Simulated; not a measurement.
```xyz
6
Lattice="-2.4666 2.4666 2.4929 2.4666 -2.4666 2.4929 2.4666 2.4666 -2.4929" Properties=species:S:1:pos:R:3 pbc="T T T"
Fe    1.2333    1.2333    1.2462
Fe   -1.2333    1.2333    1.2467
Fe    1.2333    1.2333    3.7390
Fe    1.2333   -1.2333    1.2467
B     0.0000    0.0000    0.0000
B     0.0000    0.0000    2.4929
```

Space group P4/mmm; spin-polarised.

Level of theory: DFT PBE, scalar-relativistic, plane waves, PAW.

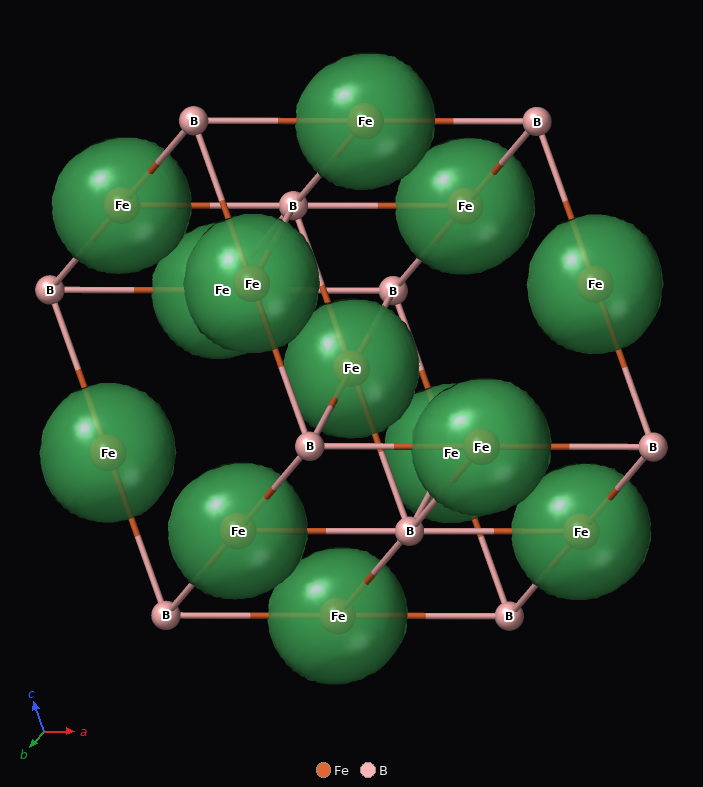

Fe₂B. Isosurface of the valence electron density at 0.8 e/Å³ (green), seen at an oblique angle. Sticks mark near contacts.

Core electrons are frozen (PAW), and the valence fields are smoothed inside the atomic spheres.

Question: What does this surface tell about the bonding?

Answer: At this value the density breaks into separate islands; it holds about 75 % of the electrons treated as valence (semicore included). It bridges none of the near contacts. It is pinched off along the shortest Fe–B (2.14 Å) contacts. On the grid the lowest density along these lines, outside the cores, is 0.5 e/Å³ (Fe–B, 2.14 Å).

The run behind this (6 atoms in its input, 2 SCF iterations) needed 8.9 min on one thread of Intel Xeon at 2.5 GHz (Skylake/Cascade Lake), with a peak memory of 0.94 GiB. The host was shared with other jobs. The program was a development build.
